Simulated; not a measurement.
System: Rb, space group P6_3/mmc (No. 194).

The given structure:
```cif
data_structure
_symmetry_space_group_name_H-M 'P 1'
_symmetry_Int_Tables_number 1
_cell_length_a 4.9789
_cell_length_b 4.9789
_cell_length_c 8.1170
_cell_angle_alpha 90.000
_cell_angle_beta 90.000
_cell_angle_gamma 120.000
_cell_volume 174.25
loop_
_atom_site_label
_atom_site_type_symbol
_atom_site_fract_x
_atom_site_fract_y
_atom_site_fract_z
_atom_site_occupancy
Rb1 Rb 0.33333 0.66667 0.25000 1
Rb2 Rb 0.66667 0.33333 0.75000 1
```

How it was computed, with an electronic-structure code: phonon-limited resistivity of a metal from the Boltzmann equation with electron-phonon coupling by linear response, and its product with the mean free path (xx yy zz), no spin-orbit coupling; plane waves with PAW datasets, Γ-centred k mesh. Level: PBEsol.

wave cutoff 420 eV; k mesh 12×12×6; occupations Fermi–Dirac; smearing width 0.15 eV; pressure 0 GPa; phonon method linear response; q mesh 3×3×1; fine mesh 16×16×8.

The resistivity yy equals the resistivity xx.

What does the calculation give for the resistivity xx and resistivity zz against temperature? The temperature takes the values 100, 200, 300, 500 K.

The resistivity xx rises from 4.2 microohm cm at temperature 100 K to 22.0 microohm cm at 500 K. The resistivity zz rises from 3.5 microohm cm at temperature 100 K to 17.9 microohm cm at 500 K. The electron-phonon coupling λ is 0.168. The transport coupling lambda is 0.14.

```
temperature (K)  resistivity xx (microohm cm)  resistivity zz (microohm cm)
            100                           4.2                           3.5
            200                           8.7                           7.1
            300                          13.1                          10.7
            500                          22.0                          17.9
```

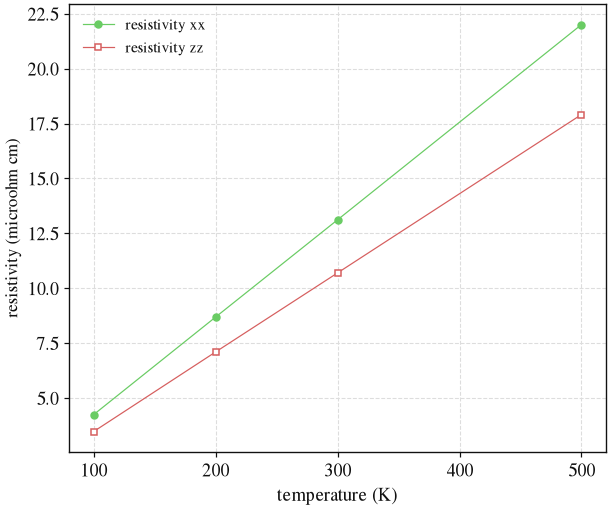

Limits of the calculation: fine mesh not converged; levels loosely converged; metal sensitive to the k mesh.

Cost: the PBEsol phonon run behind this took 4.3 min (wall time) on 2 threads (processor not recorded). The program was a development build.
